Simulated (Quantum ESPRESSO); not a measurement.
Geometry relaxation, with input and output: Pb (part 2 of 2)

Pb (I4₁/amd, 2 atoms in the cell); Kohn-Sham DFT of a periodic cell, PBEsol, GBRV 1.5 PBEsol, no spin polarisation (Quantum ESPRESSO 7.5); cutoff 612.26 eV, 7×7×7 k-mesh, fermi-dirac of 0.05 eV. The structure derives from a Materials Project entry.

Geometry of the input (Å; fractional positions):
```
0.0000  3.3014  3.4390
3.3014  0.0000  3.4390
3.3014  3.3014  0.0000
Pb 0.2500  0.2500  0.2500
Pb 0.0000  0.0000  0.0000
```

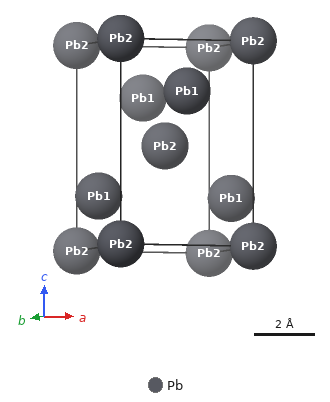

*The input geometry (spheres-only view of the cell 2 times as large as that of the calculation, set on its symmetry axes, seen at an oblique angle; atoms are numbered from 1 in the order of the input).*

### The program's output, continued
```
    -9.2672  -9.2282  -9.0983  -8.9563  -8.9347  -8.7042  -8.6552  -8.6503
    -8.4358  -8.3972  -1.8098   0.8084   5.8557   7.0260   8.7380  11.5060
    12.3000  14.0614  15.3367  15.6169  15.8610

          k =-0.1031-0.3094 0.2970 (  2588 PWs)   bands (ev):

    -9.2506  -9.2313  -9.1176  -8.9857  -8.9391  -8.6953  -8.6561  -8.5972
    -8.4327  -8.4213  -2.3718   1.7122   6.0691   7.4796   8.7656  11.6578
    11.9099  12.9388  15.0059  15.0704  15.8611

          k =-0.0000-0.2063 0.1980 (  2602 PWs)   bands (ev):

    -9.2176  -9.2156  -9.1538  -9.0168  -8.9885  -8.6566  -8.6256  -8.5294
    -8.4791  -8.4436  -2.9903   3.0104   6.8886   8.0542   8.7573  11.0181
    11.3653  12.2756  14.6468  14.7473  15.1461

          k = 0.4126-0.0000-0.0000 (  2559 PWs)   bands (ev):

    -9.2221  -9.2029  -9.1790  -8.9717  -8.8840  -8.8145  -8.6086  -8.5093
    -8.4794  -8.4574  -2.4572   2.0550   6.5342   6.6156   8.9126   9.8433
    13.4155  14.0022  14.0219  15.8430  15.8658

          k = 0.5157 0.1031-0.0990 (  2567 PWs)   bands (ev):

    -9.2556  -9.2259  -9.1183  -8.9173  -8.8721  -8.8317  -8.6668  -8.5917
    -8.4407  -8.4079  -1.8269   1.0443   5.8200   6.3099   9.1471  10.0502
    13.2046  14.1922  15.8383  15.8538  16.2585

          k =-0.1031-0.5157 0.4951 (  2575 PWs)   bands (ev):

    -9.2870  -9.2393  -9.0589  -8.8797  -8.8555  -8.8345  -8.7238  -8.6597
    -8.4186  -8.3695  -1.2864   0.3228   5.1811   6.4257   9.1346  11.6096
    12.9682  13.7556  15.2428  15.8584  15.8618

          k = 0.0000-0.4126 0.3961 (  2584 PWs)   bands (ev):

    -9.2849  -9.2434  -9.0594  -8.9415  -8.8709  -8.7640  -8.7125  -8.6598
    -8.4134  -8.3762  -1.7201   0.8377   5.1946   6.8899   9.1890  12.4508
    12.5313  13.0414  14.8557  15.3271  15.8560

          k = 0.6188-0.0000-0.0000 (  2564 PWs)   bands (ev):

    -9.2395  -9.2324  -9.1064  -8.9781  -8.8541  -8.7411  -8.7246  -8.6068
    -8.4261  -8.4185  -1.2437   0.3091   5.9556   5.9802   8.7416   9.1648
    15.2081  15.6495  15.7063  15.8504  15.9297

          k =-0.0000-0.6188 0.5941 (  2577 PWs)   bands (ev):

    -9.2656  -9.2406  -9.0462  -8.9875  -8.8004  -8.7830  -8.7279  -8.6717
    -8.4144  -8.3898  -0.6426  -0.3514   5.4568   6.0121   8.9506   9.8398
    14.6027  15.0855  15.8147  15.8592  16.0499

          k = 0.0000-0.0000 0.1980 (  2586 PWs)   bands (ev):

    -9.1979  -9.1979  -9.1878  -9.0417  -8.9989  -8.6813  -8.5454  -8.5063
    -8.5063  -8.4611  -3.2434   3.6890   7.8062   7.8062   9.2189   9.9395
    11.7916  11.7916  13.6170  14.0571  15.8608

          k = 0.2063 0.2063-0.0000 (  2579 PWs)   bands (ev):

    -9.2312  -9.1878  -9.1475  -9.0344  -8.9845  -8.6463  -8.6082  -8.5423
    -8.5126  -8.4337  -2.9783   3.0223   6.7077   8.2616   8.7731  10.9046
    11.1833  12.5230  14.4943  14.9366  15.2895

          k = 0.3094 0.3094-0.0990 (  2575 PWs)   bands (ev):

    -9.2513  -9.2266  -9.1100  -8.9919  -8.9379  -8.6856  -8.6586  -8.6040
    -8.4522  -8.4098  -2.3563   1.6980   5.9060   7.7025   8.7932  11.6436
    11.8667  12.9102  14.8053  15.1350  15.8580

          k =-0.3094-0.3094 0.4951 (  2584 PWs)   bands (ev):

    -9.2533  -9.2509  -9.1030  -8.9440  -8.9354  -8.7218  -8.6766  -8.6152
    -8.4173  -8.4085  -1.8119   0.7874   5.7286   7.2431   8.7613  11.5022
    12.3683  14.1036  15.2024  15.7760  15.8748

          k =-0.2063-0.2063 0.3961 (  2576 PWs)   bands (ev):

    -9.2523  -9.2424  -9.1321  -8.9629  -8.9169  -8.7596  -8.6389  -8.5787
    -8.4273  -8.4132  -2.1453   1.2780   6.0817   7.0912   8.9362  11.2019
    12.6752  13.1868  14.7915  15.8554  15.8583

          k =-0.1031-0.1031 0.2970 (  2603 PWs)   bands (ev):

    -9.2311  -9.2220  -9.1707  -9.0024  -8.9398  -8.7446  -8.5924  -8.5226
    -8.4625  -8.4358  -2.8165   2.5559   6.8966   7.2973   9.2634  10.3848
    12.3916  12.5520  14.1753  15.1649  15.8603

          k = 0.4126 0.2063-0.0000 (  2576 PWs)   bands (ev):

    -9.2536  -9.2299  -9.1131  -8.9713  -8.8937  -8.7817  -8.6213  -8.6071
    -8.4464  -8.4099  -2.2576   1.6417   5.7752   6.9416   9.8506  10.2791
    12.4337  13.2276  15.2703  15.8400  15.8652

          k =-0.2063-0.4126 0.5941 (  2568 PWs)   bands (ev):

    -9.2768  -9.2561  -9.0670  -8.9200  -8.8643  -8.8090  -8.7021  -8.6418
    -8.4058  -8.3820  -1.5961   0.6447   5.2737   6.5593   9.8335  11.2880
    12.5591  13.6341  15.5485  15.8475  15.8572

          k =-0.1031-0.3094 0.4951 (  2578 PWs)   bands (ev):

    -9.2827  -9.2589  -9.0766  -8.9234  -8.8581  -8.8209  -8.6877  -8.6368
    -8.4001  -8.3775  -1.6236   0.6421   5.3625   6.5089   9.8426  11.3741
    12.7341  13.5771  15.1945  15.8477  15.8574

          k =-0.0000-0.2063 0.3961 (  2575 PWs)   bands (ev):

    -9.2573  -9.2493  -9.1330  -8.9643  -8.8770  -8.8106  -8.6338  -8.5691
    -8.4149  -8.4127  -2.2986   1.6007   5.9699   6.8828   9.8033  10.5895
    12.3025  13.2585  15.2687  15.8448  15.8624

          k = 0.4126-0.0000 0.1980 (  2577 PWs)   bands (ev):

    -9.2477  -9.2328  -9.1134  -8.9660  -8.9031  -8.7708  -8.6346  -8.6031
    -8.4311  -8.4257  -2.2621   1.6674   5.9016   6.8232   9.7175  10.1918
    12.1507  13.6738  15.3121  15.8493  15.8671

          k =-0.1031-0.5157 0.6931 (  2579 PWs)   bands (ev):

    -9.2671  -9.2610  -9.0479  -8.9311  -8.8613  -8.7724  -8.7354  -8.6623
    -8.3970  -8.3900  -1.1557   0.1929   5.4518   5.8555   9.9459  10.0405
    13.3427  14.7117  15.8533  15.8536  16.4845

          k = 0.0000-0.4126 0.5941 (  2582 PWs)   bands (ev):

    -9.2922  -9.2667  -9.0166  -8.9076  -8.8546  -8.7780  -8.7674  -8.6885
    -8.3891  -8.3622  -0.9462  -0.0696   5.1619   5.8804  10.1297  11.7313
    12.8877  13.1533  15.7060  15.8566  15.8676

          k =-0.2063 0.6188-0.3961 (  2570 PWs)   bands (ev):

    -9.2785  -9.2408  -9.0549  -8.9232  -8.8814  -8.7806  -8.6943  -8.6736
    -8.4194  -8.3811  -1.5896   0.6871   5.3679   6.4647   9.6238  11.0505
    12.4156  13.7690  15.2588  15.8501  15.8576

          k =-0.1031 0.7220-0.4951 (  2574 PWs)   bands (ev):

    -9.2640  -9.2545  -9.0416  -8.9205  -8.8585  -8.7858  -8.7306  -8.6762
    -8.4029  -8.3930  -1.1474   0.2164   5.5129   5.8343   9.8415   9.9375
    12.8451  14.4890  15.8533  15.8564  16.7518

          k =-0.0000 0.6188-0.3961 (  2578 PWs)   bands (ev):

    -9.2843  -9.2569  -8.9977  -8.8742  -8.8454  -8.8101  -8.7802  -8.7097
    -8.3986  -8.3703  -0.9146  -0.0368   5.1527   5.9135   9.9341  11.4639
    12.5100  12.7729  15.8527  15.8558  16.3544

          k = 0.0000-0.0000 0.3961 (  2586 PWs)   bands (ev):

    -9.2371  -9.2371  -9.1902  -8.9651  -8.8583  -8.8485  -8.6216  -8.4807
    -8.4405  -8.4405  -2.5089   1.9353   6.7521   6.7521   9.2080   9.7510
    13.7001  13.7001  13.9399  15.8201  15.8641

          k =-0.3094-0.3094 0.6931 (  2589 PWs)   bands (ev):

    -9.2730  -9.2659  -9.0710  -8.9157  -8.8734  -8.7741  -8.7417  -8.6290
    -8.3905  -8.3902  -1.7117   0.7838   5.0648   7.1212   9.3479  12.5289
    12.5411  12.8752  15.2381  15.4260  15.8535

          k =-0.2063-0.2063 0.5941 (  2582 PWs)   bands (ev):

    -9.2889  -9.2657  -9.0813  -8.8850  -8.8689  -8.8160  -8.7329  -8.6228
    -8.3903  -8.3682  -1.3251   0.2539   5.1394   6.6447   9.3169  11.8787
    13.0657  13.7723  15.1879  15.8571  15.8601

          k =-0.1031-0.1031 0.4951 (  2573 PWs)   bands (ev):

    -9.2693  -9.2546  -9.1402  -8.9144  -8.9059  -8.8018  -8.6765  -8.5537
    -8.4092  -8.3924  -1.8923   0.9462   5.9105   6.5064   9.3353  10.2553
    13.2375  14.1813  15.8318  15.8541  16.1675

          k =-0.1031-0.3094 0.6931 (  2571 PWs)   bands (ev):

    -9.2910  -9.2793  -9.0302  -8.9192  -8.8374  -8.7796  -8.7752  -8.6693
    -8.3749  -8.3638  -0.9553  -0.1126   5.1241   6.0105  10.3074  11.8468
    12.6814  13.0666  15.8449  15.8567  15.9300

          k =-0.0000-0.2063 0.5941 (  2572 PWs)   bands (ev):

    -9.2825  -9.2770  -9.0729  -8.9596  -8.8603  -8.7454  -8.7373  -8.6306
    -8.3786  -8.3729  -1.2237   0.1237   5.6114   5.9202  10.2149  10.2315
    13.1102  14.5542  15.8541  15.8563  16.4022

          k = 0.0000-0.0000 0.5941 (  2562 PWs)   bands (ev):

    -9.2649  -9.2649  -9.1292  -9.0090  -8.8545  -8.7319  -8.7067  -8.5711
    -8.3908  -8.3908  -1.3403   0.1821   6.1740   6.1740   9.0057   9.2975
    15.4384  15.4384  15.6556  15.8506  15.9289

          k =-0.1031-0.1031 0.6931 (  2562 PWs)   bands (ev):

    -9.2848  -9.2692  -9.0729  -9.0208  -8.8029  -8.7879  -8.6884  -8.6357
    -8.3835  -8.3685  -0.7313  -0.4588   5.5620   6.2258   9.1632  10.1371
    14.5836  15.1861  15.7666  15.8599  15.9462

     the Fermi energy is     8.1436 ev

!    total energy              =    -327.72556288 Ry
     estimated scf accuracy    <          2.6E-11 Ry
     smearing contrib. (-TS)   =      -0.00026808 Ry
     internal energy E=F+TS    =    -327.72529480 Ry

     The total energy is F=E-TS. E is the sum of the following terms:
     one-electron contribution =    -105.84392386 Ry
     hartree contribution      =      71.27382598 Ry
     xc contribution           =    -126.16719223 Ry
     ewald contribution        =    -166.98800468 Ry

     convergence has been achieved in   8 iterations

     negative rho (up, down):  3.455E-02 0.000E+00

     Forces acting on atoms (cartesian axes, Ry/au):

     atom    1 type  1   force =     0.00000000   -0.00000000    0.00000000
     atom    2 type  1   force =    -0.00000000    0.00000000   -0.00000000

     Total force =     0.000000     Total SCF correction =     0.000000

     Computing stress (Cartesian axis) and pressure

     negative rho (up, down):  3.455E-02 0.000E+00
          total   stress  (Ry/bohr**3)                   (kbar)     P=       34.34
   0.00023639  -0.00000000  -0.00000000           34.77       -0.00       -0.00
  -0.00000000   0.00023639   0.00000000           -0.00       34.77        0.00
  -0.00000000  -0.00000000   0.00022760           -0.00       -0.00       33.48

     BFGS Geometry Optimization
     Energy error            =      3.4E-49 Ry
     Gradient error          =      4.1E-25 Ry/Bohr

     bfgs converged in   1 scf cycles and   0 bfgs steps
     (criteria: energy <  1.0E-05 Ry, force <  4.0E-04 Ry/Bohr)

     End of BFGS Geometry Optimization

     Final energy             =    -327.7255628755 Ry
Begin final coordinates

ATOMIC_POSITIONS (alat)
Pb               0.3462659143        0.3462659143        0.3606936607
Pb               0.0000000000        0.0000000000        0.0000000000
End final coordinates

=------------------------------------------------------------------------------=
   JOB DONE.
=------------------------------------------------------------------------------=
```

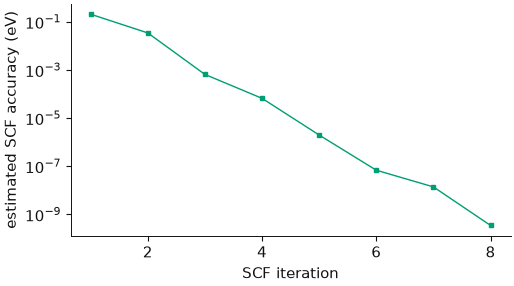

*Convergence of the self-consistent field: estimated SCF accuracy against the iteration.*

The field takes 8 iterations in all.

### Key numbers

| quantity | value |
| --- | --- |
| outcome | converged |
| space group (tolerance 0.01 Å) | I4₁/amd (141) |
| electrons treated | 28 |
| free energy | −4458.9334 eV |
| Fermi energy | 8.144 eV |
| gap on the k-point mesh | none (metallic) |
| pressure | 3.43 GPa |
| final volume | 74.97 Å³ |
| largest force (length of the vector) | under 0.001 eV/Å |
| wall time | 20 s (CPU time 40 s) |
| peak memory | 0.34 GiB |

Notes on the run: negative rho. Spin–orbit coupling is left out, which matters for Pb.

Hardware: 2 MPI ranks of Arm Neoverse V2. The host was shared with other jobs.
